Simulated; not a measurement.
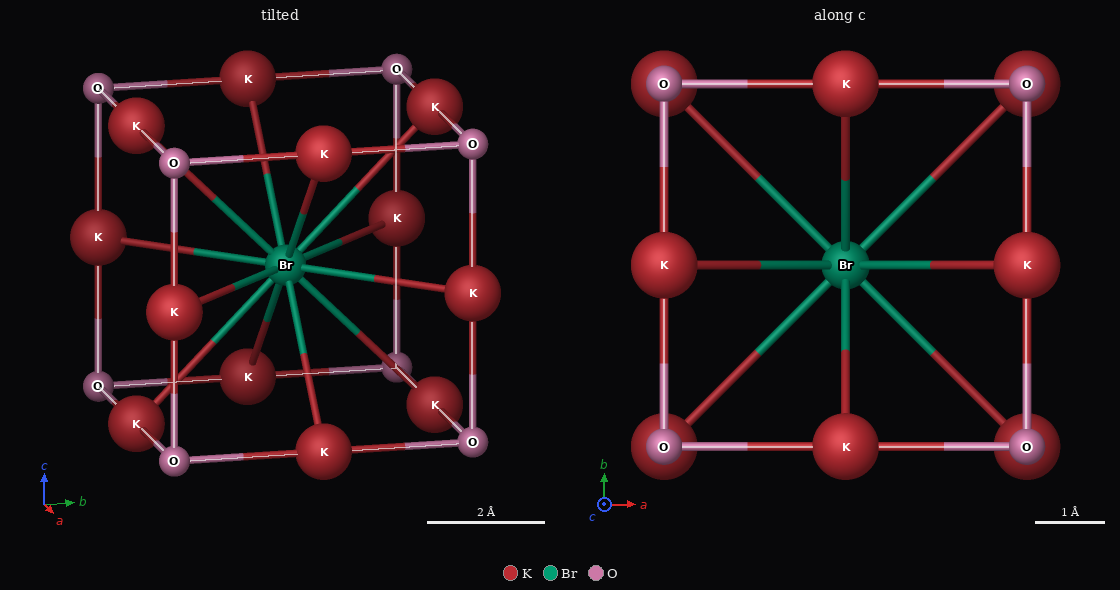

The figure gives a ball-and-stick picture of the atoms, viewed slightly off an axis and along the c axis. The conventional unit cell is drawn as a box.

Q: Formula?

A: K$_{3}$BrO. The cell holds 3 K, 1 Br, 1 O, counting shared atoms by their share.

Q: What space-group symmetry does the structure have?

A: Pm-3m (No. 221), with K on 3d, Br on 1b and O on 1a.

Q: Which prototype does it follow?

A: Cubic antiperovskite.

Q: Describe the environment of the Br atoms.

A: Each Br has twelve K in a cuboctahedral arrangement at about 3.7 Å.

Q: How far does the bonding extend?

A: The bonds build a three-dimensional framework.

The cell started as a structure listed in the Materials Project. The cell was then strained or its atoms displaced on purpose. The program was used for an electronic-structure calculation on it.

Time and hardware: the PBE single point behind this (5 atoms in its input) took 3.9 s (wall time) on one thread (processor not recorded). The program was a development build.
